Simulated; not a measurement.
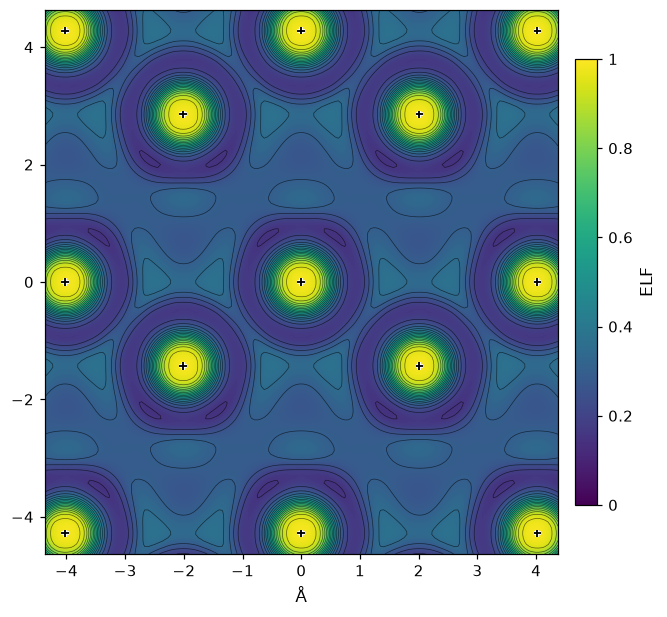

The ELF on a plane through atoms (crosses mark nuclei in the plane).

Level of theory: Kohn-Sham DFT of a periodic cell, PBE, built-in PAW.

Candidates:
A. GaF, a = 5.65 Å, b = 5.65 Å, c = 5.65 Å, α = 90.00°, β = 90.00°, γ = 90.00°. Space group F-43m; a generated structure, not necessarily the stable one.
B. Co, a = 2.47 Å, b = 2.47 Å, c = 4.02 Å, α = 90.00°, β = 90.00°, γ = 120.00°. Space group P6₃/mmc; a cell that goes back to a database of computed crystals (as listed there, or changed since), not necessarily the ambient phase; computed pressure about 5 GPa in this cell; the program warned that a starting moment wasn't kept; spin-polarised.

**Which system is this?**

Candidate B: Co on the (110) plane of the conventional cell, which holds Co. Co–Co (2.47 Å): the ELF is about 0.25 at the midpoint (no localised pair shows between them).

Cost: of two timed runs behind this (PBE single point; inputs of 2 atoms), the shorter needed 1.8 s of wall time and the longer 3.2 s, on 2 threads of AMD EPYC 9R45 (Zen 5) or Intel Xeon Platinum 8259CL (Skylake/Cascade Lake). The hosts were shared with other jobs. The program was a development build.
